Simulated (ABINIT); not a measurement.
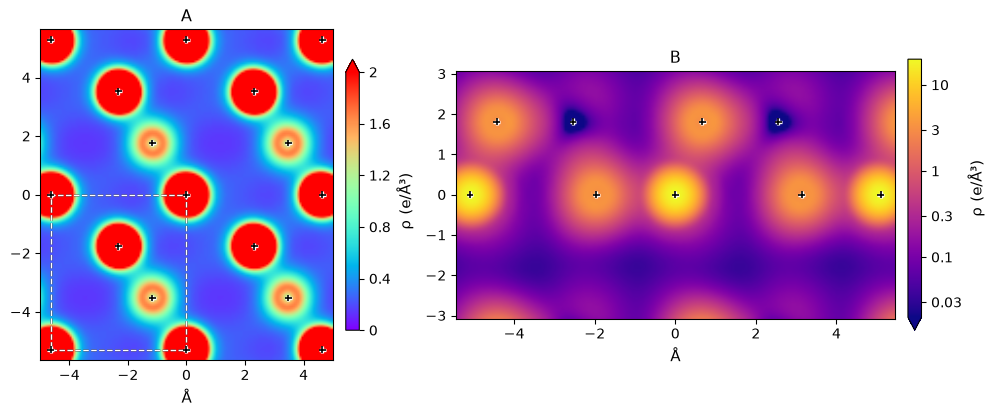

The valence electron density of 2 systems, each on a plane through atoms (crosses mark nuclei in the plane).

All numbers below come from Kohn-Sham DFT of a periodic cell, r2SCAN, JTH PAW PBE v2.0 in ABINIT 10.8.3.

System 1: AlGaN₂, the (110) plane of the conventional cell. Space group P3m1; a structure from a database of computed crystals, not necessarily the ambient phase; computed pressure about 3 GPa in this cell.

```xyz
4
Lattice="3.1453 0.0000 0.0000 -1.5726 2.7239 0.0000 0.0000 0.0000 5.0969" Properties=species:S:1:pos:R:3 pbc="T T T"
Ga    1.5727    0.9080    2.5340
Al    0.0000    0.0000    5.0931
N     0.0000    0.0000    3.2017
N     1.5727    0.9080    0.5698
```

System 2: Mo₂C, the (110) plane of the conventional cell. Space group P-3m1; a structure from a database of computed crystals, not necessarily the ambient phase.

```
Mo C
1.0
     3.05605    0.00000    0.00000
    -1.52802    2.64662    0.00000
     0.00000    0.00000    4.63896
Mo C
2 1
Direct
  0.66667 0.33333 0.75023
  0.33333 0.66667 0.24977
  0.00000 0.00000 0.50000
```

> Which map belongs to which system?

Panel A is system 2, Mo₂C: the plane holds Mo and C. Mo–C (2.11 Å): ρ at the midpoint is about 0.74 e/Å³. Panel B is system 1, AlGaN₂: the plane holds Ga, Al and N. Al–N (1.89 Å): ρ is about 0.69 e/Å³ halfway.

Of two timed runs behind this (r2SCAN band structure; inputs of 3 to 4 atoms), the shorter took 5.1 min of wall time and the longer 6.1 min, on one thread of Arm Neoverse V1 or Arm Neoverse V2. Launch command: `abinit run.abi > log 2>&1`. The hosts were shared with other jobs, which can slow a run.
